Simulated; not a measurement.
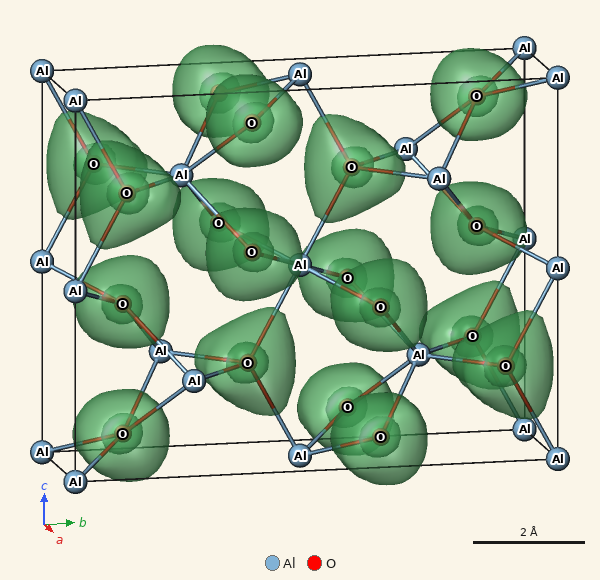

Al₂O₃. Isosurface of the electron localisation function at 0.7 (green), seen slightly off an axis. Only the valence region is drawn (cores and ρ < 0.01 e/Å³ removed). Sticks mark near contacts.

Space group Cmcm; a cell that goes back to a database of computed crystals (as listed there, or changed since), not necessarily the ambient phase.

Theory: DFT LDA, plane waves, PAW.

In a PAW calculation such maps are meaningful between the atoms, not at the nuclei.

**What do the ELF domains correspond to?**

The surface consists of twelve regions on O in which the atom's valence shell and bonds are merged, counted in one cell of 20 atoms. Regions shared between cells count once.

Values along some short contacts:
Al–O (1.87 Å): the ELF peaks at about 0.85 in the valence shell of O, 0.7 Å from its nucleus, and is about 0.85 at the midpoint. Al–O (2.01 Å): the ELF peaks at about 0.85 in the valence shell of O, 0.7 Å from its nucleus, and is about 0.80 at the midpoint.

**Does the calculation make it a metal, or give it a gap?**

It is gapped, with a Kohn–Sham gap of 4.2 eV on the k-point mesh (the band edges may lie off the mesh, which would make the gap smaller).

The run behind this (10 atoms in its input) took 5.2 s on one thread of Arm Neoverse V1. The host was shared with other jobs. The program was a development build.
